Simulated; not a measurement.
# Calculations on SnO2

### Relaxation

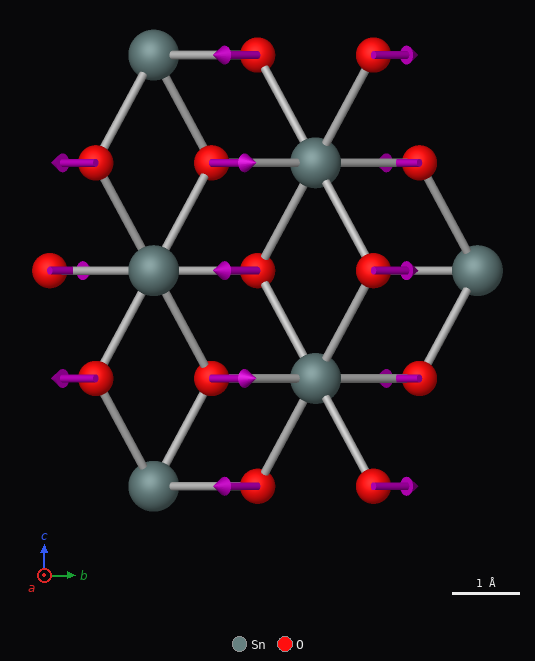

A relaxation of crystalline SnO$_{2}$ (set up in Pnnm) (coarse preliminary run). The starting structure is drawn; purple arrows show the displacements (the part carried along by the change of the cell is left out), 10 times their true length.

A ball-and-stick model of the atoms within 4.2 Å of the atom that moves most (axes of the cell of the calculation), seen along the a axis.

Computed with an electronic-structure code, DFT LDA, scalar-relativistic, plane waves, PAW. Set-up: plane-wave cutoff 420 eV; k-point mesh 4 × 4 × 6; occupations gaussian; smearing width 0.1 eV; no spin polarisation; cell and atoms relaxed; force threshold 0.05 eV/Å; at most 80 steps.

What happened in the run?

The largest moves relative to the cell, 0.093 Å, are those of O atoms. Sn stays in place. The volume changes by −5.6 %, with a 4.788 → 4.723 Å (−1.4 %), b 4.867 → 4.731 Å (−2.8 %), c 3.241 → 3.191 Å (−1.5 %). Some distances before and after: O–Sn 2.096 → 2.046 Å. The space group (tolerance 0.01 Å) goes from Pnnm (No. 58) to P4_2/mnm (No. 136). Over 4 accepted moves (5 points after the start) the energy falls by 29.4 meV per atom. Largest force component: 0.17 eV/Å at the start, 0.0016 eV/Å at the end. The pressure goes from −11.22 to −0.44 GPa. At 1 point the geometry stayed and the basis and grid were re-selected for the new cell (energy shift of 3.8 meV per atom at most each time). The run took 82 s on 1 thread of Intel(R) Xeon(R) Processor @ 2.50GHz (Skylake/Cascade Lake), on a shared host, peak memory 0.39 GiB.

### Scan

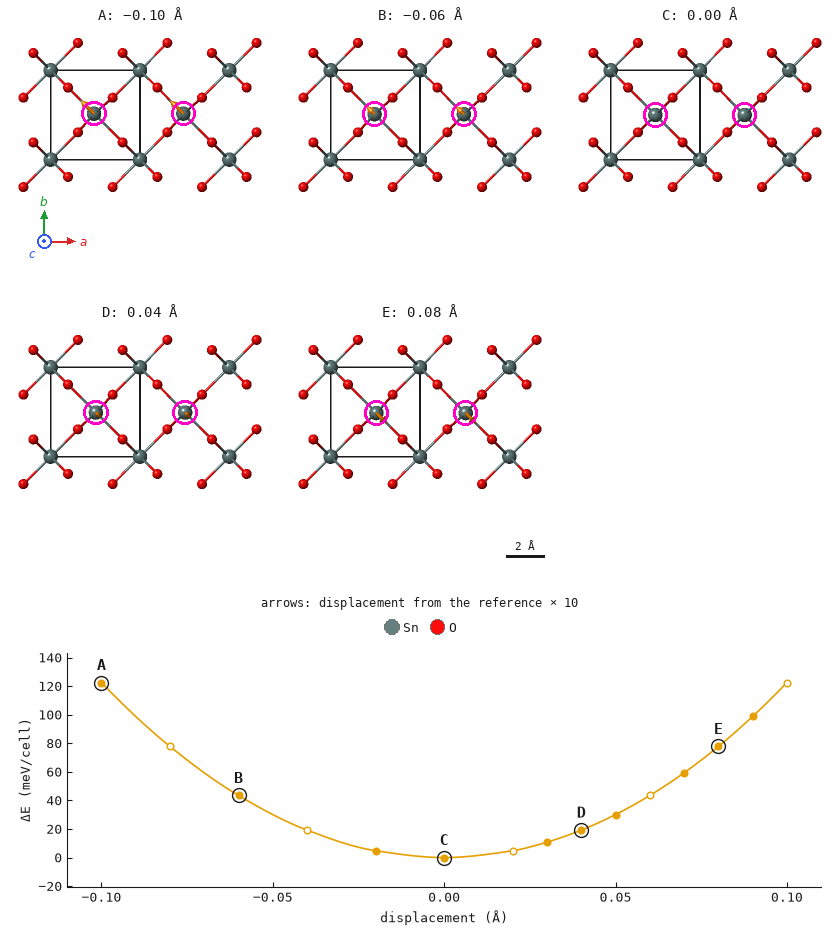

A scan of a crystal of SnO2 (Pnnm): a Sn atom (one in each cell of 6 atoms) is moved towards the nearest copy of atom 4 (O) at 2.044 Å, all else fixed. The lettered frames are marked on the plot. Hollow markers are points alike by symmetry, not computed again. The picture is a ball-and-stick view of the cell of the calculation, repeated 2 × 1 × 2 with one cell outlined, seen along the c axis. The ringed atoms are those of the scanned coordinate. Orange arrows: displacements from the reference.

These are results of an electronic-structure code, DFT LDA, scalar-relativistic, plane waves, PAW, not measurements. Set-up: plane-wave cutoff 420 eV; k-point mesh 6 × 6 × 8; occupations gaussian; smearing width 0.05 eV; no spin polarisation. Energies (free energies at the smearing named) are counted from the relaxed crystal.

**What does the scan show?**

Of the computed points the lowest is at the displacement 0.00 Å, 0.0 meV/cell. At the ends of the scan the energy is 122.6 meV/cell (−0.10 Å) and 122.6 meV/cell (0.10 Å). A fit over the points gives a curvature at zero of about 24 eV/Å². The well is symmetric. At the highest point the shortest interatomic distance is 1.94 Å, against 2.04 Å in the reference. The distortion takes the space group from Pnnm to Pm.

The computed points:

| displacement (Å) | ΔE (meV/cell) |
| --- | --- |
| −0.10 | 122.6 |
| −0.08 | 77.8 |
| −0.06 | 43.5 |
| −0.04 | 19.2 |
| −0.02 | 4.8 |
| 0.00 | 0.0 |
| 0.02 | 4.8 |
| 0.03 | 10.8 |
| 0.04 | 19.2 |
| 0.05 | 30.1 |
| 0.06 | 43.5 |
| 0.07 | 59.3 |
| 0.08 | 77.8 |
| 0.09 | 98.8 |
| 0.10 | 122.6 |

Points that are alike by symmetry were computed once.

### Scan

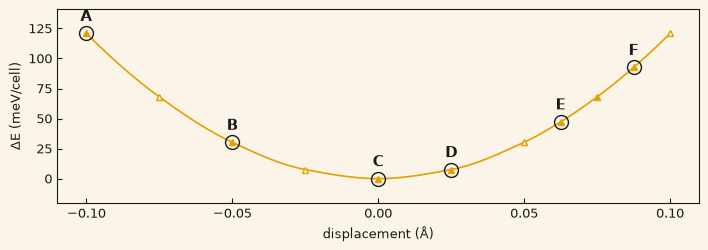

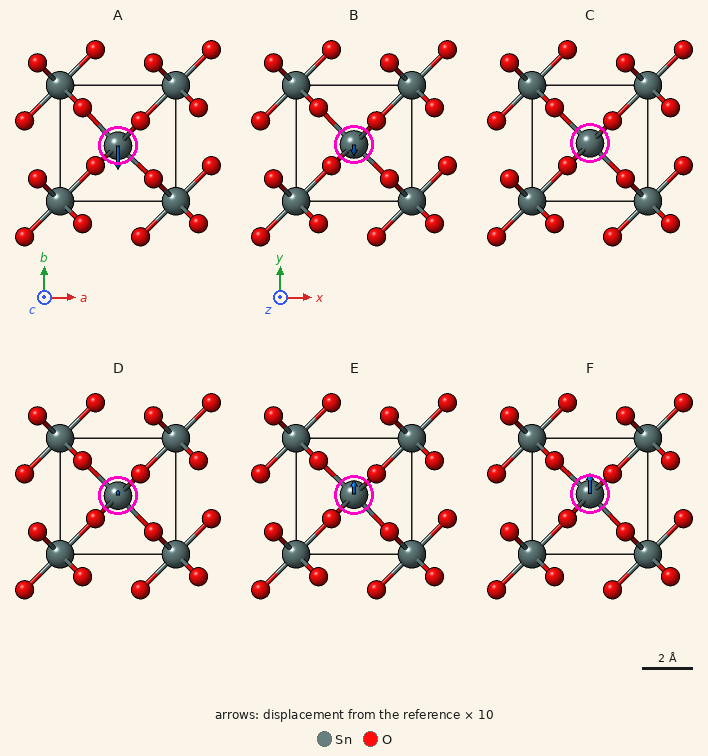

Energy scan for solid SnO₂ (Pnnm), in which a Sn atom (one in each cell of 6 atoms) is moved along Cartesian [0 1 0], all else fixed. The lettered frames are marked on the plot. Hollow markers are points alike by symmetry, not computed again. Style: ball-and-stick. Shown: the cell of the calculation, repeated 1 × 1 × 2 with one cell outlined, along the c axis. The ringed atoms are those of the scanned coordinate. Blue arrows: displacements from the reference.

All numbers below come from an electronic-structure code, DFT LDA, scalar-relativistic, plane waves, PAW. Settings: plane-wave cutoff 420 eV; k-point mesh 6 × 6 × 8; occupations gaussian; smearing width 0.05 eV; no spin polarisation. Energies (free energies at the smearing named) are counted from the relaxed crystal.

### What does the scan show?

Of the computed points the lowest is at the displacement 0.00 Å, 0.0 meV/cell. The end points stand at 120.8 meV/cell (−0.10 Å) and 120.8 meV/cell (0.10 Å). A fit over the points gives a curvature at zero of about 24 eV/Å². The well is symmetric. At the highest point the shortest interatomic distance is 1.98 Å, against 2.04 Å in the reference. The distortion takes the space group from Pnnm to Pm.
